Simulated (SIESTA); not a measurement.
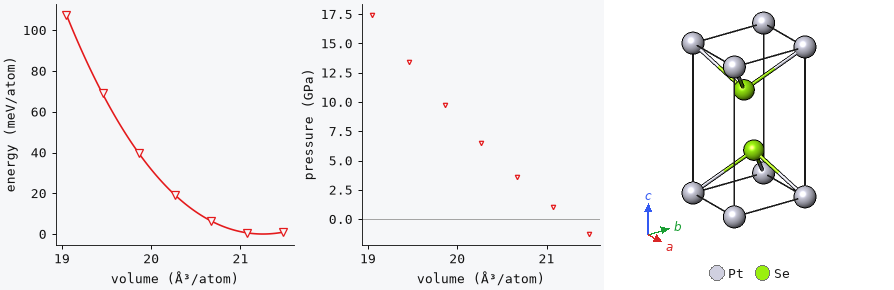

The plot gives the computed energy and pressure against volume for PtSe₂, space group P-3m1 (No. 164). The conventional cell is drawn beside the plot.

Cell as given: a = 3.724 Å, b = 3.724 Å, c = 5.062 Å, α = 90.00°, β = 90.00°, γ = 120.00°; 3 atoms.

Calculation (SIESTA 5.4.2): DFT in numerical atomic orbitals with pseudopotentials, no spin polarisation; energies at scaled volumes of the given cell, shape and fractions fixed, counted from the fit's minimum, third-order Birch-Murnaghan fit. Level: PBEsol.

- k mesh: 8×8×5
- occupations: Fermi–Dirac
- smearing width: 0.05 eV
- potentials: PseudoDojo 0.4 standard, converted to PSML, two zetas on semicore shells
- program settings: basis DZP, mesh cutoff 800 Ry

The numbers behind the figure:

| volume (Å³/atom) | energy (meV/atom) | pressure (GPa) |
| --- | --- | --- |
| 19.05 | 108 | 17.47 |
| 19.45 | 69 | 13.44 |
| 19.86 | 40 | 9.78 |
| 20.27 | 19 | 6.53 |
| 20.67 | 6 | 3.61 |
| 21.08 | 1 | 1.04 |
| 21.48 | 1 | −1.27 |

Caveats: mulliken charges of long orbitals; short basis over semicore shells; spin-orbit coupling left out, heavy elements; the atomic fractions, and in a volume scan the shape, are frozen while scaling, which makes layered, chain and framework solids too stiff.

Cost: a run of the PBEsol equation of state behind this (3 atoms in its input) needed 6.4 min on one thread of Arm Neoverse V1. The host was shared with other jobs.
